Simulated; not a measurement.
TbAg

```cif
data_structure
_symmetry_space_group_name_H-M 'P 1'
_symmetry_Int_Tables_number 1
_cell_length_a 5.0514
_cell_length_b 3.5719
_cell_length_c 5.0514
_cell_angle_alpha 90.000
_cell_angle_beta 90.000
_cell_angle_gamma 90.000
_cell_volume 91.14
loop_
_atom_site_label
_atom_site_type_symbol
_atom_site_fract_x
_atom_site_fract_y
_atom_site_fract_z
_atom_site_occupancy
Ag1 Ag 0.00000 0.00000 0.00000 1
Ag2 Ag 0.50000 0.00000 0.50000 1
Tb1 Tb 0.00000 0.50000 0.50000 1
Tb2 Tb 0.50000 0.50000 0.00000 1
```

Space group Pm-3m; computed pressure about 6 GPa in this cell; the SCF solution may not be the lowest one; Hubbard U of 3.11 eV on Tb f only; site moments Tb: +6.1 μB and −6.1 μB in one cell of 4 atoms (antiferromagnetic in this solution, which needn't be the ground state, with some nearest magnetic neighbours parallel and some opposed); spin-polarised.

These are results of DFT, PAW plane waves, PBE+U, not measurements.

What can the converged electron localisation function tell about the bonding?

Tb–Ag (3.09 Å): the ELF is about 0.20 at the midpoint; no localised pair shows between them.

Which way does charge flow, and how much by Bader's partition?

Electrons move from Tb towards Ag. Bader charges: Ag −1.28 and Tb +1.28 e.

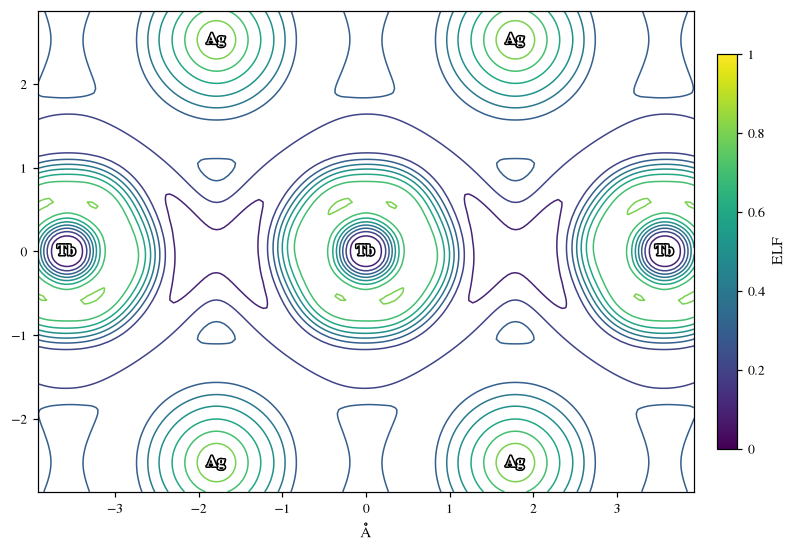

Computed electron localisation function on the (111) plane of the calculation cell with its axes reversed. 

Core electrons are frozen (PAW), and the valence fields are smoothed inside the atomic spheres.

The run behind this (4 atoms in its input) took 3.2 min (wall time) on one thread (processor not recorded). The program was a development build.
